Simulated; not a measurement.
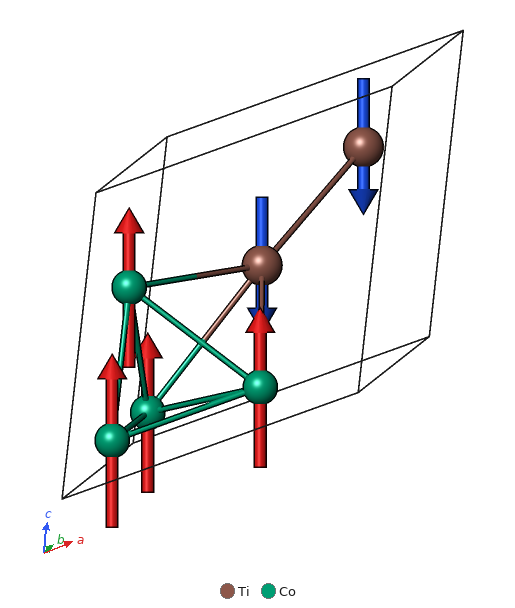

View slightly off an axis, drawn as a ball-and-stick model. The cell (the run's own, in a reduced setting) is drawn as a box. Arrows are the site magnetic moments above 0.25 μB; longer means larger, and red and blue are up and down (without spin-orbit coupling the axis itself is arbitrary).

This is the state reached for TiCo2. Level of theory: DFT PBE, scalar-relativistic, plane waves, PAW. Settings were a cutoff energy of 420 eV, k-points about 0.17 Å⁻¹ apart, Gaussian smearing of 0.1 eV, collinear spins.

What is the magnetic arrangement?

Ferrimagnetic (within this cell). Site moments: 2 Ti −0.3 μB and 4 Co +0.8 to +1.0 μB. The net spin moment of the whole cell is 2.4 μB, including what lies between the atoms and on sites without an arrow.

Its origin is a structure as deposited in the Crystallography Open Database. It was relaxed with DFT PBE, scalar-relativistic, plane waves, PAW under a constraint or pressure on the cell, so some stress remains.

At this level of theory the cell isn't at rest (stretched, at -4 GPa), so its distances can differ from those at equilibrium, the more so the softer the solid, and its magnetic state may change on relaxation.

Time and hardware: the PBE cell relaxation behind this (6 atoms in its input) took 4.1 min on one thread of Intel Xeon 6975P-C (Granite Rapids), with a peak memory of 1 GiB. The command was `dft run input.yaml --threads 1 --pin off --max-ram 2560MiB --backend cpu --events-out ev --progress --plain --runs-dir out`. The host was shared, and the program was a development build.
